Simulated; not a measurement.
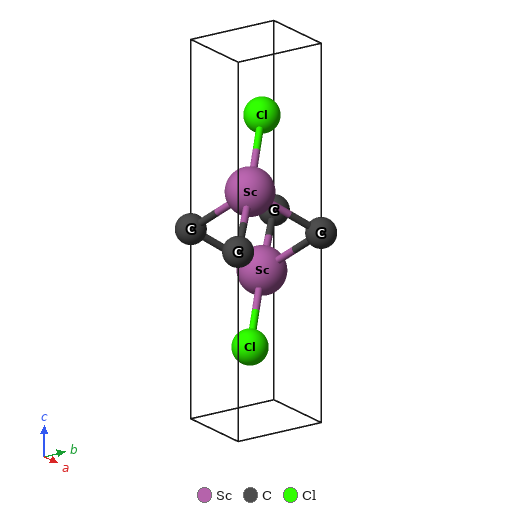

System: Sc₂CCl₂, space group P-3m1 (No. 164). The picture shows the cell.

Starting cell:
```
CELL_PARAMETERS angstrom
3.44393 0.00000 0.00000
-1.72196 2.98253 0.00000
0.00000 0.00000 10.07122
ATOMIC_POSITIONS crystal
Sc 0.66667 0.33333 0.62214
Sc 0.33333 0.66667 0.37786
C 0.00000 0.00000 0.50000
Cl 0.66667 0.33333 0.21250
Cl 0.33333 0.66667 0.78750
```

Computed with an electronic-structure code: deformation of a crystal at fixed volume, lengths along the axis scaled against those across it, fractional coordinates fixed, by plane-wave density functional theory with PAW datasets, free energies less that of the undisturbed cell, pressure positive in compression; scalar-relativistic. Level: PBEsol, no spin polarisation.

- wave cutoff: 420 eV
- k mesh: 12×12×4
- occupations: Gaussian
- smearing width: 0.05 eV
- k shift: (0, 0, 0) (mesh steps)
- start: as given
- path: axial
- axis direction: (0, 0, 1) (Cartesian unit vector)

Describe the result: the energy change and pressure against relative axial ratio. The relative axial ratio takes the values 0.85, 0.92, 0.96, 1.00, 1.05, 1.10, 1.20.

The energy change is 122 meV/atom at relative axial ratio 0.85 and 176 meV/atom at 1.20; the lowest computed point is at relative axial ratio 1.00 (0 meV/atom), and no other minimum shows. The pressure rises from −2.911 GPa at relative axial ratio 0.85 to −2.364 GPa at 1.20.

| axial ratio relative to the start | energy change (meV/atom) | pressure (GPa) |
| --- | --- | --- |
| 0.85 | 122 | −2.911 |
| 0.92 | 37 | −2.726 |
| 0.96 | 10 | −2.667 |
| 1.00 | 0 | −2.625 |
| 1.05 | 9 | −2.580 |
| 1.10 | 43 | −2.527 |
| 1.20 | 176 | −2.364 |

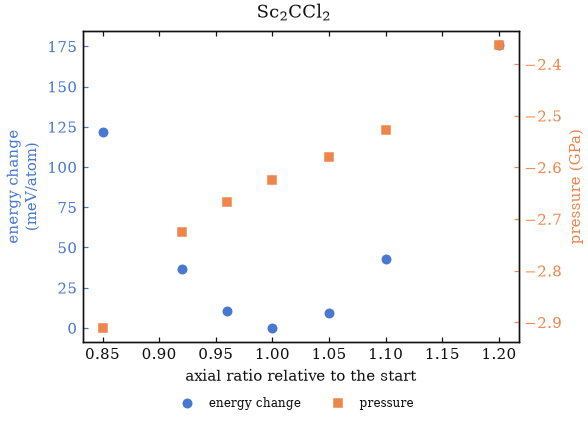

Caveats: reference crystal is not relaxed; the atomic fractions, and in a volume scan the shape, are frozen while scaling, which makes layered, chain and framework solids too stiff.

Timing: 7 of the runs behind this (PBEsol single point; inputs of 5 atoms) took 11 to 13 s of wall time each (median 12 s), on one thread (processor not recorded). Launch command: `dft run input.yaml --threads 1 --pin off --max-ram 1228MiB --backend cpu --events-out ev --progress --plain --runs-dir out`. The program was a development build.
